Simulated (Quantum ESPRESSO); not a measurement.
## Relaxation of cell and atoms of HfTe2 (part 1 of 2)

- system: HfTe2 (3 atoms in the cell)
- method: Kohn-Sham DFT of a periodic cell, PBE with D3(BJ), PseudoDojo 0.4.1 SR PBE standard (Quantum ESPRESSO 7.5)

The structure derives from a Materials Project entry. The run did not end well.

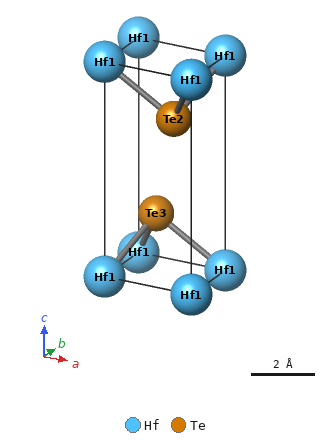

Figure 1. The structure as given in the input (ball-and-stick view of the cell of the calculation, seen slightly off an axis; atoms are numbered from 1 in the order of the input). Near neighbours in the crystal (not all of them lie inside the picture): Hf has 6 Te at 2.89 Å; Te has 3 Hf at 2.89 Å.

Input file
```
&CONTROL
  calculation = 'vc-relax'
  prefix = 'pwscf'
  outdir = './tmp'
  pseudo_dir = './pseudo'
  tprnfor = .true.
  tstress = .true.
  disk_io = 'low'
  nstep = 40
  forc_conv_thr = 0.0004
  etot_conv_thr = 1d-05
/
&SYSTEM
  ibrav = 0
  A = 3.99240015
  nat = 3
  ntyp = 2
  ecutwfc = 80
  nbnd = 31
  occupations = 'smearing'
  smearing = 'fd'
  degauss = 0.00367493
  vdw_corr = 'grimme-d3'
  dftd3_version = 4
/
&ELECTRONS
  conv_thr = 6d-10
  electron_maxstep = 120
  mixing_beta = 0.5
/
&IONS
  ion_dynamics = 'bfgs'
/
&CELL
  cell_dynamics = 'bfgs'
  press = 0
  press_conv_thr = 0.3
/
ATOMIC_SPECIES
Hf   178.4900 Hf.upf
Te   127.6000 Te.upf
CELL_PARAMETERS alat
   1.0000000006    0.0000000000    0.0000000000
  -0.5000000003    0.8660254043    0.0000000000
   0.0000000000    0.0000000000    1.7614373424
ATOMIC_POSITIONS alat
Hf     0.0000000000    0.0000000000    0.0000000000
Te     0.5000000003    0.2886751347    1.3258327427
Te    -0.0000000001    0.5773502696    0.4356045997
K_POINTS automatic
8 8 4 0 0 0
```

Launch command:
```bash
OMP_NUM_THREADS=1 pw.x -in pw.in > pw.out
```

Output
```
This program is part of the open-source Quantum ESPRESSO suite
     for quantum simulation of materials; please cite
         "P. Giannozzi et al., J. Phys.:Condens. Matter 21 395502 (2009);
         "P. Giannozzi et al., J. Phys.:Condens. Matter 29 465901 (2017);
         "P. Giannozzi et al., J. Chem. Phys. 152 154105 (2020);
          URL
     in publications or presentations arising from this work. More details at

     Message from routine setup:
     using ibrav=0 with symmetry is DISCOURAGED, use correct ibrav instead

     G-vector sticks info
     --------------------
     sticks:   dense  smooth     PW     G-vecs:    dense   smooth      PW
     Sum        1261    1261    361                63375    63375    9629

     Using Slab Decomposition

     bravais-lattice index     =            0
     lattice parameter (alat)  =       7.5445  a.u.
     unit-cell volume          =     655.0834 (a.u.)^3
     number of atoms/cell      =            3
     number of atomic types    =            2
     number of electrons       =        44.00
     number of Kohn-Sham states=           31
     kinetic-energy cutoff     =      80.0000  Ry
     charge density cutoff     =     320.0000  Ry
     scf convergence threshold =      6.0E-10
     mixing beta               =       0.5000
     number of iterations used =            8  plain     mixing
     energy convergence thresh.=      1.0E-05
     force convergence thresh. =      4.0E-04
     press convergence thresh. =      3.0E-01
     Exchange-correlation= PBE
                           (   1   4   3   4   0   0   0)
     nstep                     =           40

     celldm(1)=   7.544543  celldm(2)=   0.000000  celldm(3)=   0.000000
     celldm(4)=   0.000000  celldm(5)=   0.000000  celldm(6)=   0.000000

     crystal axes: (cart. coord. in units of alat)
               a(1) = (   1.000000   0.000000   0.000000 )
               a(2) = (  -0.500000   0.866025   0.000000 )
               a(3) = (   0.000000   0.000000   1.761437 )

     reciprocal axes: (cart. coord. in units 2 pi/alat)
               b(1) = (  1.000000  0.577350 -0.000000 )
               b(2) = (  0.000000  1.154701  0.000000 )
               b(3) = (  0.000000 -0.000000  0.567718 )

     PseudoPot. # 1 for Hf read from file:
     Hf.upf
     Pseudo is Norm-conserving + core correction, Zval = 12.0
     Generated using ONCVPSP code by D. R. Hamann
     Using radial grid of 1656 points,  8 beta functions with:
                l(1) =   0
                l(2) =   0
                l(3) =   1
                l(4) =   1
                l(5) =   2
                l(6) =   2
                l(7) =   3
                l(8) =   3

     PseudoPot. # 2 for Te read from file:
     Te.upf
     Pseudo is Norm-conserving + core correction, Zval = 16.0
     Generated using ONCVPSP code by D. R. Hamann
     Using radial grid of 1294 points,  6 beta functions with:
                l(1) =   0
                l(2) =   0
                l(3) =   1
                l(4) =   1
                l(5) =   2
                l(6) =   2

     atomic species   valence    mass     pseudopotential
     Hf               12.00   178.49000     Hf( 1.00)
     Te               16.00   127.60000     Te( 1.00)

     12 Sym. Ops., with inversion, found

   Cartesian axes

     site n.     atom                  positions (alat units)
         1        Hf     tau(   1) = (   0.0000000   0.0000000   0.0000000  )
         2        Te     tau(   2) = (   0.5000000   0.2886751   1.3258327  )
         3        Te     tau(   3) = (  -0.0000000   0.5773503   0.4356046  )

     --------------------------------------------
     DFT-D3 Dispersion Correction (3-body terms):
     --------------------------------------------
       Reference C6 values for interpolation:

         atom   Coordination number   C6
         Te         0.000           851.07
         Te         0.981           850.20
         Te         1.964           837.16
         Hf         0.000          2882.48
         Hf         1.925          1560.77
         Hf         3.884           841.95

       Values used:

         atom   Coordination number  R0_AB[au]  C6      C8
         Hf         7.082            4.011    841.95 170130.07
         Te         3.438            3.676    837.16  84978.06
         Te         3.438            3.676    837.16  84978.06

         Molecular C6 ( Ry / a.u.^6 ) =      7547.11

     number of k points=    35  Fermi-Dirac smearing, width (Ry)=  0.0037
                       cart. coord. in units 2pi/alat
        k(    1) = (   0.0000000   0.0000000   0.0000000), wk =   0.0078125
        k(    2) = (   0.0000000   0.0000000   0.1419295), wk =   0.0156250
        k(    3) = (   0.0000000   0.0000000  -0.2838591), wk =   0.0078125
        k(    4) = (   0.0000000   0.1443376   0.0000000), wk =   0.0468750
        k(    5) = (   0.0000000   0.1443376   0.1419295), wk =   0.0468750
        k(    6) = (   0.0000000   0.1443376  -0.2838591), wk =   0.0468750
        k(    7) = (   0.0000000   0.2886751   0.0000000), wk =   0.0468750
        k(    8) = (   0.0000000   0.2886751   0.1419295), wk =   0.0468750
        k(    9) = (   0.0000000   0.2886751  -0.2838591), wk =   0.0468750
        k(   10) = (   0.0000000   0.4330127   0.0000000), wk =   0.0468750
        k(   11) = (   0.0000000   0.4330127   0.1419295), wk =   0.0468750
        k(   12) = (   0.0000000   0.4330127  -0.2838591), wk =   0.0468750
        k(   13) = (   0.0000000  -0.5773503   0.0000000), wk =   0.0234375
        k(   14) = (   0.0000000  -0.5773503   0.1419295), wk =   0.0468750
        k(   15) = (   0.0000000  -0.5773503  -0.2838591), wk =   0.0234375
        k(   16) = (   0.1250000   0.2165064   0.0000000), wk =   0.0468750
        k(   17) = (   0.1250000   0.2165064   0.1419295), wk =   0.0937500
        k(   18) = (   0.1250000   0.2165064  -0.2838591), wk =   0.0468750
        k(   19) = (   0.1250000   0.3608439   0.0000000), wk =   0.0937500
        k(   20) = (   0.1250000   0.3608439   0.1419295), wk =   0.0937500
        k(   21) = (   0.1250000   0.3608439  -0.2838591), wk =   0.0937500
        k(   22) = (   0.1250000   0.5051815   0.0000000), wk =   0.0937500
        k(   23) = (   0.1250000   0.5051815   0.1419295), wk =   0.0937500
        k(   24) = (   0.1250000   0.5051815  -0.2838591), wk =   0.0937500
        k(   25) = (   0.2500000   0.4330127   0.0000000), wk =   0.0468750
        k(   26) = (   0.2500000   0.4330127   0.1419295), wk =   0.0937500
        k(   27) = (   0.2500000   0.4330127  -0.2838591), wk =   0.0468750
        k(   28) = (   0.2500000   0.5773503   0.0000000), wk =   0.0468750
        k(   29) = (   0.2500000   0.5773503   0.1419295), wk =   0.0937500
        k(   30) = (   0.2500000   0.5773503  -0.2838591), wk =   0.0468750
        k(   31) = (   0.0000000   0.1443376  -0.1419295), wk =   0.0468750
        k(   32) = (   0.0000000   0.2886751  -0.1419295), wk =   0.0468750
        k(   33) = (   0.0000000   0.4330127  -0.1419295), wk =   0.0468750
        k(   34) = (  -0.1250000   0.3608439  -0.1419295), wk =   0.0937500
        k(   35) = (  -0.1250000   0.5051815  -0.1419295), wk =   0.0937500

     Dense  grid:    63375 G-vectors     FFT dimensions: (  45,  45,  75)

     Initial potential from superposition of free atoms

     starting charge      43.9977, renormalised to      44.0000
     Starting wfcs are   28 randomized atomic wfcs +    3 random wfcs

     Self-consistent Calculation

     iteration #  1     ecut=    80.00 Ry     beta= 0.50
     Davidson diagonalization with overlap
     ethr =  1.00E-02,  avg # of iterations =  5.5

     Threshold (ethr) on eigenvalues was too large:
     Diagonalizing with lowered threshold

     Davidson diagonalization with overlap
     ethr =  1.79E-04,  avg # of iterations =  3.6

     total energy              =    -532.51142903 Ry
     estimated scf accuracy    <       0.07940447 Ry

     iteration #  2     ecut=    80.00 Ry     beta= 0.50
     Davidson diagonalization with overlap
     ethr =  1.80E-04,  avg # of iterations =  2.3

     total energy              =    -532.51432468 Ry
     estimated scf accuracy    <       0.04947063 Ry

     iteration #  3     ecut=    80.00 Ry     beta= 0.50
     Davidson diagonalization with overlap
     ethr =  1.12E-04,  avg # of iterations =  2.1

     total energy              =    -532.52532131 Ry
     estimated scf accuracy    <       0.02248379 Ry

     iteration #  4     ecut=    80.00 Ry     beta= 0.50
     Davidson diagonalization with overlap
     ethr =  5.11E-05,  avg # of iterations =  1.5

     total energy              =    -532.52822343 Ry
     estimated scf accuracy    <       0.00065445 Ry

     iteration #  5     ecut=    80.00 Ry     beta= 0.50
     Davidson diagonalization with overlap
     ethr =  1.49E-06,  avg # of iterations =  6.4

     total energy              =    -532.52827998 Ry
     estimated scf accuracy    <       0.00003609 Ry

     iteration #  6     ecut=    80.00 Ry     beta= 0.50
     Davidson diagonalization with overlap
     ethr =  8.20E-08,  avg # of iterations =  2.0

     total energy              =    -532.52828781 Ry
     estimated scf accuracy    <       0.00000530 Ry

     iteration #  7     ecut=    80.00 Ry     beta= 0.50
     Davidson diagonalization with overlap
     ethr =  1.20E-08,  avg # of iterations =  2.0

     total energy              =    -532.52828852 Ry
     estimated scf accuracy    <       0.00000008 Ry

     iteration #  8     ecut=    80.00 Ry     beta= 0.50
     Davidson diagonalization with overlap
     ethr =  1.82E-10,  avg # of iterations =  3.8

     total energy              =    -532.52828855 Ry
     estimated scf accuracy    <       0.00000003 Ry

     iteration #  9     ecut=    80.00 Ry     beta= 0.50
     Davidson diagonalization with overlap
     ethr =  6.89E-11,  avg # of iterations =  2.0

     total energy              =    -532.52828856 Ry
     estimated scf accuracy    <          2.5E-09 Ry

     iteration # 10     ecut=    80.00 Ry     beta= 0.50
     Davidson diagonalization with overlap
     ethr =  5.57E-12,  avg # of iterations =  1.5

     total energy              =    -532.52828856 Ry
     estimated scf accuracy    <          8.0E-10 Ry

[... 50 further cycles ...]
     iteration #  6     ecut=    80.00 Ry     beta= 0.50
     Davidson diagonalization with overlap
     ethr =  1.46E-11,  avg # of iterations =  2.8

     total energy              =    -532.53231125 Ry
     estimated scf accuracy    <          5.1E-10 Ry

     iteration #  7     ecut=    80.00 Ry     beta= 0.50
     Davidson diagonalization with overlap
     ethr =  1.16E-12,  avg # of iterations =  2.3

     total energy              =    -532.53231125 Ry
     estimated scf accuracy    <          5.2E-11 Ry

     iteration #  8     ecut=    80.00 Ry     beta= 0.50
     Davidson diagonalization with overlap
     ethr =  1.18E-13,  avg # of iterations =  2.6

     End of self-consistent calculation

          k = 0.0000 0.0000 0.0000 (  7933 PWs)   bands (ev):

   -52.3258 -26.0341 -26.0341 -26.0322 -26.0322 -26.0164 -26.0164 -26.0155
   -26.0155 -26.0107 -26.0091 -20.9160 -20.9007 -20.9007  -1.8834  -0.4865
     5.0348   8.5961   8.5961  10.3543  11.0883  11.1215  11.1215  11.5512
    11.5512  14.4007  14.4007  15.0106  15.1611  18.1240  18.1240

          k = 0.0000 0.0000 0.1453 (  7934 PWs)   bands (ev):

   -52.3258 -26.0350 -26.0350 -26.0314 -26.0314 -26.0163 -26.0163 -26.0155
   -26.0155 -26.0104 -26.0093 -20.9160 -20.9007 -20.9007  -1.7538  -0.7198
     5.5628   8.6264   8.6264   9.0025  11.0014  11.0014  11.5408  11.5408
    11.6924  14.6370  14.6370  15.2835  15.8891  18.1909  18.1909

          k =-0.0000-0.0000-0.2905 (  7910 PWs)   bands (ev):

   -52.3258 -26.0355 -26.0355 -26.0309 -26.0309 -26.0162 -26.0162 -26.0156
   -26.0156 -26.0099 -26.0098 -20.9161 -20.9007 -20.9007  -1.5377  -1.0312
     6.4690   7.7132   8.6584   8.6584  10.8880  10.8880  11.5299  11.5299
    11.8840  14.8893  14.8893  15.4831  16.8492  18.1792  18.1792

          k =-0.0000 0.1493 0.0000 (  7939 PWs)   bands (ev):

   -52.3255 -26.0342 -26.0337 -26.0325 -26.0313 -26.0168 -26.0164 -26.0155
   -26.0151 -26.0101 -26.0086 -20.9149 -20.9118 -20.9037  -1.7093  -0.4290
     5.2620   8.1394   8.6372   9.5743  10.3031  10.3928  11.1201  11.8999
    12.1910  14.0771  14.4073  15.9415  16.2073  17.7821  18.7572

          k =-0.0000 0.1493 0.1453 (  7918 PWs)   bands (ev):

   -52.3255 -26.0350 -26.0337 -26.0317 -26.0312 -26.0166 -26.0164 -26.0158
   -26.0151 -26.0099 -26.0088 -20.9149 -20.9118 -20.9037  -1.5857  -0.6390
     5.7330   8.0264   8.6214   9.1896   9.6358  10.4257  11.4002  12.2321
    12.3950  14.1140  14.2552  16.1370  16.3603  17.6292  18.5036

          k =-0.0000 0.1493-0.2905 (  7938 PWs)   bands (ev):

   -52.3255 -26.0349 -26.0348 -26.0317 -26.0303 -26.0167 -26.0161 -26.0158
   -26.0154 -26.0094 -26.0092 -20.9149 -20.9118 -20.9037  -1.3667  -0.9418
     6.6382   7.3065   8.6856   8.8441   9.4624  10.2664  11.4526  12.1883
    12.6613  14.0108  14.6279  16.2861  17.0047  17.4278  18.5821

          k =-0.0000 0.2986 0.0000 (  7883 PWs)   bands (ev):

   -52.3247 -26.0350 -26.0330 -26.0326 -26.0293 -26.0176 -26.0160 -26.0158
   -26.0142 -26.0087 -26.0074 -20.9482 -20.9110 -20.9022  -1.2328  -0.2846
     5.8844   7.3102   7.7420   8.6612   9.5881   9.7148  10.8320  12.3270
    12.6492  14.6548  14.7206  15.9573  16.6951  17.6952  18.7908

          k =-0.0000 0.2986 0.1453 (  7900 PWs)   bands (ev):

   -52.3247 -26.0344 -26.0331 -26.0320 -26.0303 -26.0172 -26.0166 -26.0159
   -26.0142 -26.0085 -26.0075 -20.9482 -20.9110 -20.9022  -1.1456  -0.4087
     6.0403   7.2982   7.6345   8.5630   9.6422   9.8848  10.7670  12.7592
    13.0170  13.9941  14.2853  15.0659  16.1015  18.4365  19.2913
```

The PBE+D3(BJ) cell relaxation behind this (3 atoms in its input) was stopped at its time limit after 31 min of wall time on one thread of AMD EPYC 7571. The host was shared, so the time is rough.
